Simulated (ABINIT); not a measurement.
**Bi₂Te₂Se: positron calculation (part 2 of 2)**

The same run, continued: Bi₂Te₂Se (R-3m, 5 atoms in the cell); Kohn-Sham DFT of a periodic cell, PBE, JTH PAW PBE v2.0, no spin polarisation (ABINIT 10.8.3); cutoff 517.02 eV, 5×5×5 k-mesh, fermi-dirac of 0.05 eV. The structure derives from a Materials Project entry. The run did not end well.

Geometry of the input (Å; fractional positions):
```
2.1610  1.2476  10.5856
-2.1610  1.2476  10.5856
0.0000  -2.4953  10.5856
Bi 0.3917  0.3917  0.3917
Bi 0.6083  0.6083  0.6083
Te 0.7804  0.7804  0.7804
Te 0.2196  0.2196  0.2196
Se 0.0000  0.0000  0.0000
```

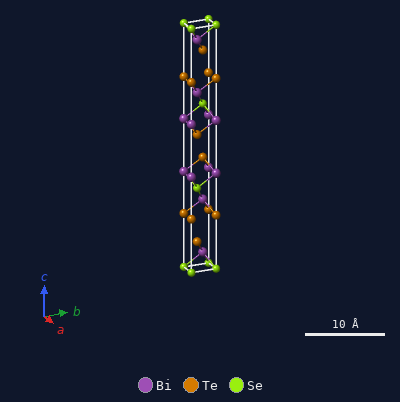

**Figure 1.** The structure (ball-and-stick view of the cell 3 times as large as that of the calculation, set on its symmetry axes, seen slightly off an axis).

Output, continued
```
 Mean square residual over all n,k,spin=   14.718E-08; max=  46.645E-06
 reduced coordinates (array xred) for    5 atoms
       0.391721240000      0.391721240000      0.391721240000
       0.608278760000      0.608278760000      0.608278760000
       0.780404870000      0.780404870000      0.780404870000
       0.219595130000      0.219595130000      0.219595130000
       0.000000000000      0.000000000000      0.000000000000
 rms dE/dt=  3.7352E-02; max dE/dt=  5.3555E-02; dE/dt below (all hartree)
    1       0.024896901788      0.024896901788      0.024896901788
    2      -0.024896901788     -0.024896901788     -0.024896901788
    3      -0.053554994055     -0.053554994055     -0.053554994055
    4       0.053554994055      0.053554994055      0.053554994055
    5       0.000000000000      0.000000000000      0.000000000000

 cartesian coordinates (angstrom) at end:
    1     -0.00000000000000     0.00000000000000    12.43977929352826
    2     -0.00000000000000     0.00000000000000    19.31693446937175
    3     -0.00000000000000     0.00000000000000    24.78309407576318
    4     -0.00000000000000     0.00000000000000     6.97361968713681
    5      0.00000000000000     0.00000000000000     0.00000000000000

 cartesian forces (hartree/bohr) at end:
    1     -0.00000000000000     0.00000000000000    -0.00124460671255
    2      0.00000000000000    -0.00000000000000     0.00124460671255
    3      0.00000000000000    -0.00000000000000     0.00267723693731
    4     -0.00000000000000     0.00000000000000    -0.00267723693731
    5     -0.00000000000000     0.00000000000000    -0.00000000000000
 frms,max,avg= 1.0780627E-03 2.6772369E-03   0.000E+00  0.000E+00  0.000E+00 h/b

 cartesian forces (eV/Angstrom) at end:
    1     -0.00000000000000     0.00000000000000    -0.06400025039773
    2      0.00000000000000    -0.00000000000000     0.06400025039773
    3      0.00000000000000    -0.00000000000000     0.13766905853406
    4     -0.00000000000000     0.00000000000000    -0.13766905853406
    5     -0.00000000000000     0.00000000000000    -0.00000000000000
 frms,max,avg= 5.5436212E-02 1.3766906E-01   0.000E+00  0.000E+00  0.000E+00 e/A
 length scales=  1.889726125908  1.889726125908  1.889726125908 bohr
              =  1.000000000000  1.000000000000  1.000000000000 angstroms
 Fermi (or HOMO) energy (hartree) =  -0.01889   Average Vxc (hartree)=  -0.32391
 Eigenvalues (hartree) for nkpt=  19  k points:
 kpt#   1, nband= 29, wtk=  0.00800, kpt=  0.0000  0.0000  0.0000 (reduced coord)
  -0.86713   -0.86713   -0.86708   -0.86708   -0.86695   -0.86690   -0.86667   -0.86667
  -0.86656   -0.86656   -0.52447   -0.48191   -0.45059   -0.34562   -0.32945   -0.09450
  -0.09089   -0.09089   -0.08980   -0.06513   -0.06513   -0.05059   -0.05059   -0.02805
  -0.01066    0.02349    0.02349    0.05350    0.06700
      occupation numbers for kpt#   1
   2.00000    2.00000    2.00000    2.00000    2.00000    2.00000    2.00000    2.00000
   2.00000    2.00000    2.00000    2.00000    2.00000    2.00000    2.00000    2.00000
   2.00000    2.00000    2.00000    2.00000    2.00000    2.00000    2.00000    1.98645
   0.02248    0.00000    0.00000    0.00000    0.00000
 prteigrs : prtvol=0 or 1, do not print more k-points.

--- !EnergyTerms
iteration_state     : {dtset: 1, }
comment             : Components of total free energy in Hartree
kinetic             :  1.75504940464127E+01
hartree             :  6.31796219360521E+01
xc                  : -1.94623030329017E+01
Ewald energy        : -1.04452884919556E+02
psp_core            :  1.27708640326083E+01
local_psp           : -1.80828411779896E+02
PAW spherical_terms :  4.06578829346418E+01
internal            : -1.70584736782639E+02
'-kT*entropy'       : -4.62783799820521E-06
total_energy        : -1.70584741410477E+02
total_energy_eV     : -4.64184728619127E+03
...

--- !EnergyTermsDC
iteration_state     : {dtset: 1, }
comment             : '"Double-counting" decomposition of free energy'
band_energy         : -2.35016484814535E+01
Ewald energy        : -1.04452884919556E+02
psp_core            :  1.27708640326083E+01
xc_dc               : -6.74086912951382E+01
PAW spherical_terms :  1.20076241770437E+01
internal            : -1.70584736486495E+02
'-kT*entropy'       : -4.62783799820521E-06
total_energy_dc     : -1.70584741114333E+02
total_energy_dc_eV  : -4.64184727813280E+03
...

--- !EnergyTermsWithPAWCore
iteration_state     : {dtset: 1, }
comment             : 'Components of total free energy, including PAW core contributions'
Total energy        : -5.90811656105538E+04
Total energy DC     : -5.90811656102576E+04
Total energy (eV)   : -1.60768041729155E+06
Total energy DC (eV): -1.60768041728349E+06
...

 Cartesian components of stress tensor (hartree/bohr^3)
  sigma(1 1)= -1.53140716E-05  sigma(3 2)=  0.00000000E+00
  sigma(2 2)= -1.53140720E-05  sigma(3 1)=  0.00000000E+00
  sigma(3 3)= -1.25118913E-05  sigma(2 1)=  0.00000000E+00

-Cartesian components of stress tensor (GPa)         [Pressure=  4.2307E-01 GPa]
- sigma(1 1)= -4.50555543E-01  sigma(3 2)=  0.00000000E+00
- sigma(2 2)= -4.50555555E-01  sigma(3 1)=  0.00000000E+00
- sigma(3 3)= -3.68112551E-01  sigma(2 1)=  0.00000000E+00

================================================================================
== DATASET  2 ==================================================================

--- !DatasetInfo
iteration_state: {dtset: 2, }
dimensions: {natom: 5, nkpt: 1, mband: 1, nsppol: 1, nspinor: 1, nspden: 1, mpw: 2270, }
cutoff_energies: {ecut:  19.0, pawecutdg:  38.0, }
electrons: {nelect:   1.00000000E+00, charge:   0.00000000E+00, occopt:   2.00000000E+00, tsmear:   1.00000000E-02, }
meta: {optdriver: 0, ionmov: 0, optcell: 0, iscf: 17, paral_kgb: 0, }
...

 mkfilename : getden/=0, take file _DEN from output of DATASET   1.

 Exchange-correlation functional for the present dataset will be:
  GGA: Perdew-Burke-Ernzerhof functional - ixc=11
  J.P.Perdew, K.Burke, M.Ernzerhof, PRL 77, 3865 (1996)

 Real(R)+Recip(G) space primitive vectors, cartesian coordinates (Bohr,Bohr^-1):
 R(1)=  4.0836391  2.3576901 20.0038306  G(1)=  0.1224398  0.0706907  0.0166635
 R(2)= -4.0836391  2.3576901 20.0038306  G(2)= -0.1224398  0.0706907  0.0166635
 R(3)=  0.0000000 -4.7153803 20.0038306  G(3)=  0.0000000 -0.1413813  0.0166635
 Unit cell volume ucvol=  1.1555760E+03 bohr^3
 Angles (23,13,12)=  2.29215596E+01  2.29215596E+01  2.29215596E+01 degrees

 Coarse grid specifications (used for wave-functions):

 getcut: wavevector=  0.0000  0.0000  0.0000  ngfft=  90  90  90
         ecut(hartree)=     19.000   => boxcut(ratio)=   2.23273

 getcut : COMMENT -
  Note that boxcut > 2.2 ; recall that boxcut=Gcut(box)/Gcut(sphere) = 2
  is sufficient for exact treatment of convolution.
  Such a large boxcut is a waste : you could raise ecut
  e.g. ecut=   23.679061 Hartrees makes boxcut=2

 Fine grid specifications (used for densities):

 getcut: wavevector=  0.0000  0.0000  0.0000  ngfft= 120 120 120
         ecut(hartree)=     38.000   => boxcut(ratio)=   2.10429

--- Pseudopotential description ------------------------------------------------
- pspini: atom type   1  psp file is ./Bi.GGA_PBE-JTH.xml
 Pseudopotential format is: paw10
 basis_size (lnmax)=  6 (lmn_size= 18), orbitals=   0   0   1   1   2   2
 Spheres core radius: rc_sph= 2.41230754
 Shapefunction is BESSEL type: shapef(r,l)=aa(1,l)*jl(q(1,l)*r)+aa(2,l)*jl(q(2,l)*r)
 Radius for shape functions =  2.20555141
 Compensation charge density is not taken into account in XC energy/potential

- pspini: atom type   2  psp file is ./Te.GGA_PBE-JTH.xml
 Pseudopotential format is: paw10
 basis_size (lnmax)=  4 (lmn_size=  8), orbitals=   0   0   1   1
 Spheres core radius: rc_sph= 2.31107438
 Shapefunction is SIN type: shapef(r)=[sin(pi*r/rshp)/(pi*r/rshp)]**2
 Radius for shape functions =  2.10488624
 Compensation charge density is not taken into account in XC energy/potential

- pspini: atom type   3  psp file is ./Se.GGA_PBE-JTH.xml
 Pseudopotential format is: paw10
 basis_size (lnmax)=  4 (lmn_size=  8), orbitals=   0   0   1   1
 Spheres core radius: rc_sph= 2.21132333
 Shapefunction is BESSEL type: shapef(r,l)=aa(1,l)*jl(q(1,l)*r)+aa(2,l)*jl(q(2,l)*r)
 Radius for shape functions =  2.00656599
 Compensation charge density is not taken into account in XC energy/potential

--------------------------------------------------------------------------------

================================================================================

--- !BeginCycle
iteration_state: {dtset: 2, }
solver: {iscf: 17, nstep: 80, nline: 4, wfoptalg: 10, }
tolerances: {toldfe: 1.00E-09, }
...

     iter   Etot(hartree)      deltaE(h)  residm     nres2
 ETOT  1  -170.33123981727    -1.703E+02 1.499E+02 4.507E+00
 ETOT  2  -170.58541749348    -2.542E-01 3.796E+00 1.503E+00
 ETOT  3  -170.65198620978    -6.657E-02 5.775E-01 5.280E-01
 ETOT  4  -170.68883826853    -3.685E-02 6.093E-01 1.635E-01
 ETOT  5  -170.71620369392    -2.737E-02 1.336E-01 1.077E-01
 ETOT  6  -170.73434349509    -1.814E-02 6.990E-01 1.017E-01
 ETOT  7  -170.74750064294    -1.316E-02 6.975E-02 4.289E-02
 ETOT  8  -170.75717310412    -9.672E-03 7.521E-01 8.462E-02
 ETOT  9  -170.76477270726    -7.600E-03 3.123E-02 1.343E-02
 ETOT 10  -170.77095724377    -6.185E-03 8.867E-01 1.046E-01
[... 60 further cycles ...]
 ETOT 71  -170.87488212007    -2.377E-06 2.857E-05 5.896E-07
 ETOT 72  -170.87488446915    -2.349E-06 2.536E-04 7.434E-07
 ETOT 73  -170.87488679991    -2.331E-06 2.788E-05 1.443E-06
 ETOT 74  -170.87488910545    -2.306E-06 2.481E-04 1.840E-06
 ETOT 75  -170.87489139563    -2.290E-06 2.726E-05 2.236E-06
 ETOT 76  -170.87489366293    -2.267E-06 2.434E-04 2.337E-06
 ETOT 77  -170.87489591766    -2.255E-06 2.670E-05 4.310E-06
 ETOT 78  -170.87489815163    -2.234E-06 2.392E-04 4.131E-06
 ETOT 79  -170.87490037568    -2.224E-06 2.620E-05 6.517E-06
 ETOT 80  -170.87490258089    -2.205E-06 2.358E-04 6.363E-06

 scprqt:  WARNING -
  nstep=   80 was not enough SCF cycles to converge;
  maximum energy difference=  2.205E-06 exceeds toldfe=  1.000E-09

--- !ResultsGS
iteration_state: {dtset: 2, }
comment   : Summary of ground state results
lattice_vectors:
- [  4.0836391,   2.3576901,  20.0038306, ]
- [ -4.0836391,   2.3576901,  20.0038306, ]
- [  0.0000000,  -4.7153803,  20.0038306, ]
lattice_lengths: [  20.55208,   20.55208,   20.55208, ]
lattice_angles: [ 22.922,  22.922,  22.922, ] # degrees, (23, 13, 12)
lattice_volume:   1.1555760E+03
convergence: {deltae: -2.205E-06, res2:  6.363E-06, residm:  2.358E-04, diffor:  0.000E+00, }
etotal    :  -1.70874903E+02
entropy   :   0.00000000E+00
fermie    :  -2.90161467E-01
cartesian_stress_tensor: null
pressure_GPa: null
xred      :
- [  3.9172E-01,   3.9172E-01,   3.9172E-01, Bi]
- [  6.0828E-01,   6.0828E-01,   6.0828E-01, Bi]
- [  7.8040E-01,   7.8040E-01,   7.8040E-01, Te]
- [  2.1960E-01,   2.1960E-01,   2.1960E-01, Te]
- [  0.0000E+00,   0.0000E+00,   0.0000E+00, Se]
cartesian_forces: null
force_length_stats: {min: null, max: null, mean: null, }
...

 Integrated electronic density in atomic spheres:
 ------------------------------------------------
 Atom  Sphere_radius  Integrated_density
    1        2.41231          0.00148090
    2        2.41231          0.00148090
    3        2.31107          0.01072189
    4        2.31107          0.01072189
    5        2.21132          0.00050190

--------------------------------------------------------------------------------
 Results for electron-positron annihilation:

 # Zero-positron density limit of Arponen and Pajanne fitted by Sterne & Kaiser
   Ref.: P.A. Sterne and J.H. Kaiser, Phys. Rev. B 43, 13892 (1991)
 # Enhancement factor of Sterne & Kaiser
   Ref.: P.A. Sterne and J.H. Kaiser, Phys. Rev. B 43, 13892 (1991)

 Positron lifetime                         (ps)   =  2.86129512E+02
 Positron lifetime with IPM for core elec. (ps)   =  2.88794393E+02
 Annihilation rate                         (ns-1) =  3.49492086E+00
 Annihilation rate with IPM for core elec. (ns-1) =  3.46267110E+00

 Annihilation rate core/valence decomposition:
   Core    contribution to ann.rate          (ns-1) =  1.57410840E-01
   Valence contribution to ann.rate          (ns-1) =  3.33751002E+00
   Core    contribution to ann.rate with IPM (ns-1) =  1.02081071E-01
   Valence contribution to ann.rate with IPM (ns-1) =  3.36059003E+00

 Annihilation rate PAW decomposition:
   Plane-wave contribution to ann.rate          (ns-1) =  3.47048824E+00
   Plane-wave valence contribution to ann.rate  (ns-1) =  3.35126470E+00
   On-site core contribution to ann.rate        (ns-1) =  3.81873054E-02
   On-site valence contribution to ann.rate     (ns-1) = -1.37546814E-02
   Plane-wave contribution to ann.rate with IPM (ns-1) =  3.42685904E+00
   Plane-wave core contrb. to ann.rate with IPM (ns-1) =  4.67801416E-02

      (*) IPM=Independent particle Model

================================================================================

 ----iterations are completed or convergence reached----

 Mean square residual over all n,k,spin=   23.581E-05; max=  23.581E-05
 reduced coordinates (array xred) for    5 atoms
       0.391721240000      0.391721240000      0.391721240000
       0.608278760000      0.608278760000      0.608278760000
       0.780404870000      0.780404870000      0.780404870000
       0.219595130000      0.219595130000      0.219595130000
       0.000000000000      0.000000000000      0.000000000000
 rms dE/dt=  0.0000E+00; max dE/dt=  0.0000E+00; dE/dt below (all hartree)
    1       0.000000000000      0.000000000000      0.000000000000
    2       0.000000000000      0.000000000000      0.000000000000
    3       0.000000000000      0.000000000000      0.000000000000
    4       0.000000000000      0.000000000000      0.000000000000
    5       0.000000000000      0.000000000000      0.000000000000

 cartesian coordinates (angstrom) at end:
    1     -0.00000000000000     0.00000000000000    12.43977929352826
    2     -0.00000000000000     0.00000000000000    19.31693446937175
    3     -0.00000000000000     0.00000000000000    24.78309407576318
    4     -0.00000000000000     0.00000000000000     6.97361968713681
    5      0.00000000000000     0.00000000000000     0.00000000000000
 length scales=  1.889726125908  1.889726125908  1.889726125908 bohr
              =  1.000000000000  1.000000000000  1.000000000000 angstroms
 Fermi (or HOMO) energy (hartree) =  -0.29016   Average Vxc (hartree)=  -0.31098
 Eigenvalues (hartree) for nkpt=   1  k points:
 kpt#   1, nband=  1, wtk=  1.00000, kpt=  0.0000  0.0000  0.0000 (reduced coord)
  -0.29016

--- !EnergyTerms
iteration_state     : {dtset: 2, }
comment             : Components of total free energy in Hartree
kinetic             :  8.18530870030145E-02
local_psp           : -2.65939505993210E+00
PAW spherical_terms :  1.18135961210745E-03
positronic          : -2.57636061331697E+00
electronic          : -1.70584741114333E+02
electron_positron_interaction:  2.28658848665775E+00
total_energy        : -1.70874513240993E+02
total_energy_eV     : -4.64973237939464E+03
...

--- !EnergyTermsDC
iteration_state     : {dtset: 2, }
comment             : '"Double-counting" decomposition of free energy'
band_energy         : -2.90161466559858E-01
PAW spherical_terms :  0.00000000000000E+00
electron_positron_dc: -2.28658848665778E+00
positronic          : -2.57674995321763E+00
electronic          : -1.70584741114333E+02
electron_positron_interaction:  2.28658848665775E+00
total_energy_dc     : -1.70874902580893E+02
total_energy_dc_eV  : -4.64974297387306E+03
...

== END DATASET(S) ==============================================================
================================================================================

 -outvars: echo values of variables after computation  --------
            acell      1.8897261259E+00  1.8897261259E+00  1.8897261259E+00 Bohr
           etotal1    -1.7058474111E+02
           etotal2    -1.7087490258E+02
            fcart1    -4.9091055877E-19  2.5623914414E-19 -1.2446067126E-03
                       6.6438290637E-19 -3.8424420935E-19  1.2446067126E-03
                       1.7205269965E-18 -4.5326580455E-19  2.6772369373E-03
                      -1.5470546489E-18  2.1159253336E-19 -2.6772369373E-03
                      -3.4694469520E-19  3.6967833639E-19 -0.0000000000E+00
            fcart2     9.9999999999E+99  9.9999999999E+99  9.9999999999E+99
                       9.9999999999E+99  9.9999999999E+99  9.9999999999E+99
                       9.9999999999E+99  9.9999999999E+99  9.9999999999E+99
                       9.9999999999E+99  9.9999999999E+99  9.9999999999E+99
                       9.9999999999E+99  9.9999999999E+99  9.9999999999E+99
            rprim      2.1609687617E+00  1.2476358963E+00  1.0585571254E+01
                      -2.1609687617E+00  1.2476358963E+00  1.0585571254E+01
                       0.0000000000E+00 -2.4952717926E+00  1.0585571254E+01
           strten1    -1.5314071648E-05 -1.5314072040E-05 -1.2511891289E-05
                       0.0000000000E+00  0.0000000000E+00  0.0000000000E+00
           strten2     9.9999999999E+99  9.9999999999E+99  9.9999999999E+99
                       9.9999999999E+99  9.9999999999E+99  9.9999999999E+99
           xangst     -3.0021488230E-17  5.6979860219E-17  1.2439779294E+01
                      -8.5022537334E-17  3.9506619240E-17  1.9316934469E+01
                      -5.4570836874E-17  5.8333924387E-17  2.4783094076E+01
                      -7.8650140805E-18  1.0119595065E-16  6.9736196871E+00
                       0.0000000000E+00  0.0000000000E+00  0.0000000000E+00
             xred      3.9172124000E-01  3.9172124000E-01  3.9172124000E-01
                       6.0827876000E-01  6.0827876000E-01  6.0827876000E-01
                       7.8040487000E-01  7.8040487000E-01  7.8040487000E-01
                       2.1959513000E-01  2.1959513000E-01  2.1959513000E-01
                       0.0000000000E+00  0.0000000000E+00  0.0000000000E+00
 Calculation completed.
```

Launch command: `abinit run.abi > log 2>&1`.
